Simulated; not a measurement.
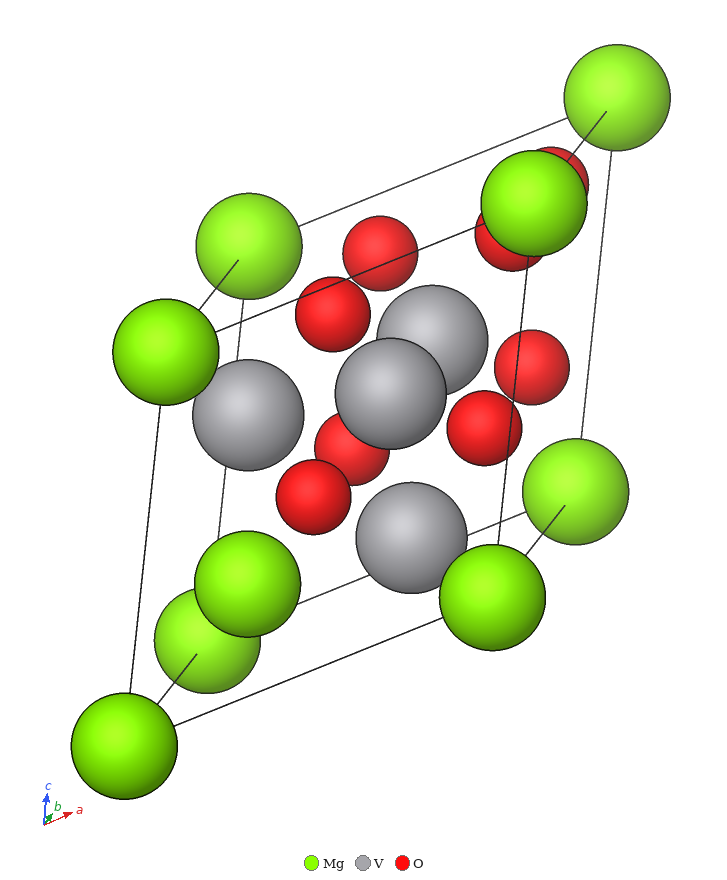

Drawn in the spheres-only manner and seen slightly off an axis. One simulation cell is framed, with atoms on its boundary repeated.

```xyz
14
Lattice="0.0000 4.1543 4.1543 4.1543 0.0000 4.1543 4.1543 4.1543 0.0000" Properties=species:S:1:pos:R:3 pbc="T T T"
Mg    0.0000    0.0000    0.0000
Mg    2.0771    2.0771    2.0771
V     5.1928    5.1928    5.1928
V     5.1928    3.1157    3.1157
V     3.1157    3.1157    5.1928
V     3.1157    5.1928    3.1157
O     3.1905    3.1905    3.1905
O     7.1952    5.2676    5.2676
O     5.1181    5.1181    3.1905
O     5.2676    7.1952    5.2676
O     3.1905    5.1181    5.1181
O     7.1952    7.1952    7.1952
O     5.1181    3.1905    5.1181
O     5.2676    5.2676    7.1952
```

Setup: DFT, PAW plane waves, PBE+U; a basis cut at 420 eV, a 5×5×5 mesh of k-points, tetrahedron occupations, U_eff = 3.33 eV on V d, collinear spins. The state is antiferromagnetic.

### What are the atomic charges by Bader's partition?

Mg +1.72 e; V +1.87 e; O -1.37 e. The transfer is large, as in an ionic solid.

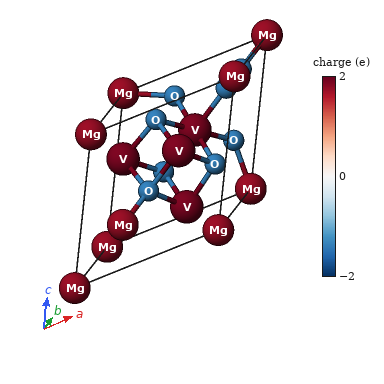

The atoms coloured by those charges.

Shown is a structure as deposited in the Crystallography Open Database, scaled to 96.1 % of the listed volume, as it stood before any relaxation. The program was used for an electronic-structure calculation on it.

The run behind this (14 atoms in its input) took 4.5 min on 2 threads of Arm Neoverse V2, with a peak memory of 1.8 GiB. Command: `dft run input.yaml --threads 2 --pin off --max-ram 5120MiB --backend cpu --events-out ev --progress --plain --runs-dir out`. The host was shared, so the time is rough. The program was a development build.
